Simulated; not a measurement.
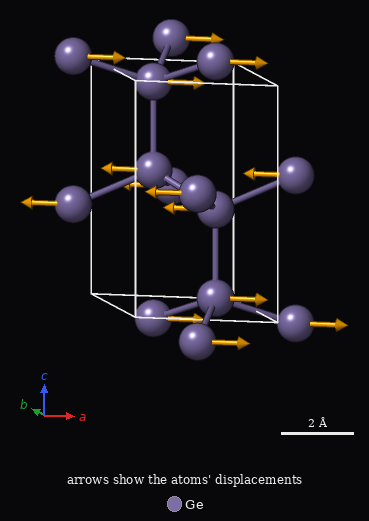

Normal modes of a crystal of Ge, space group P6₃/mmc (No. 194), at the zone centre. The optical levels lie at 53 (×2), 207, 223, 261 (×2), 277 (×2), 278 cm⁻¹. One mode is drawn. Displacements are drawn as orange arrows; their common scale and sign are arbitrary. A ball-and-stick model of the cell of the calculation, seen slightly off an axis.

Level of theory: DFT PBE, scalar-relativistic, plane waves, PAW. Settings: plane-wave cutoff 420 eV; k-point mesh 12 × 12 × 8; occupations gaussian; smearing width 0.15 eV; no spin polarisation.

Which of these frequencies is the drawn mode's?

Answer. The level at 53 cm⁻¹. This is the E₂u mode (doubly degenerate; one member of the set is drawn), the lowest optical level, silent by symmetry (neither infrared- nor Raman-active). All motion is along a; atoms of one kind move against one another, with no net shift of their sublattice.

Timing: the PBE phonon run behind this took 3.3 min of wall time on 2 threads of Intel Xeon at 2.5 GHz (Skylake/Cascade Lake), with a peak memory of 1.1 GiB. The host was shared, so the time is rough. The program was a development build.
